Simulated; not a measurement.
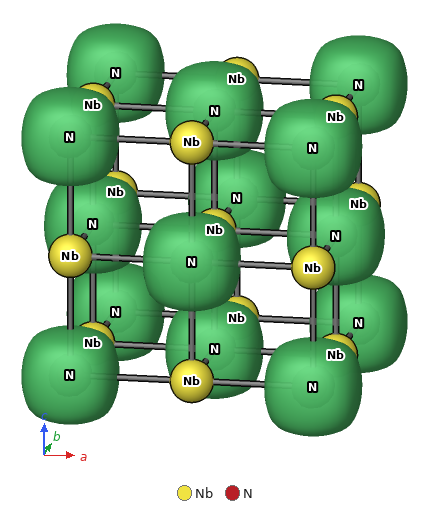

NbN. Isosurface of the ELF at 0.6 (green), seen slightly off an axis. Core shells and regions of very low density are left out. Sticks mark near contacts.

Space group Fm-3m.

Theory: DFT PBE, scalar-relativistic, plane waves, PAW.

Core electrons are frozen (PAW), and the valence fields are smoothed inside the atomic spheres.

```yaml
crystal:
  lattice:
    - [4.42109, 0.00000, 0.00000]
    - [0.00000, 4.42109, 0.00000]
    - [0.00000, 0.00000, 4.42109]
  atoms:
    - { symbol: Nb, position: [0.50000, 0.00000, 0.00000] }
    - { symbol: Nb, position: [0.00000, 0.50000, 0.00000] }
    - { symbol: Nb, position: [0.00000, 0.00000, 0.50000] }
    - { symbol: Nb, position: [0.50000, 0.50000, 0.50000] }
    - { symbol: N, position: [0.00000, 0.00000, 0.00000] }
    - { symbol: N, position: [0.50000, 0.50000, 0.00000] }
    - { symbol: N, position: [0.50000, 0.00000, 0.50000] }
    - { symbol: N, position: [0.00000, 0.50000, 0.50000] }
```

### Identify the bonds, lone pairs and shells in this picture.

At this value the surface marks out four regions wrapped around N (the valence shell of each), counted in one cell of 8 atoms. Any copies at cell faces, edges or corners count once. Along the contacts the grid gives the following. Nb–N (2.21 Å): the ELF peaks at about 0.80 in the valence shell of N, 0.6 Å from its nucleus, and is about 0.15 at the midpoint (no shared electron pair shows on this line).

Timing: the PBE cell relaxation behind this (2 atoms in its input) took 10 s of wall time on 4 threads of Intel Xeon Platinum 8259CL (Skylake/Cascade Lake), with a peak memory of 0.44 GiB. Launch command: `dft run input.yaml --threads 4 --pin off --max-ram 12288MiB --backend cpu --events-out ev --progress --plain --runs-dir out`. The host was shared with other jobs. The program was a development build.
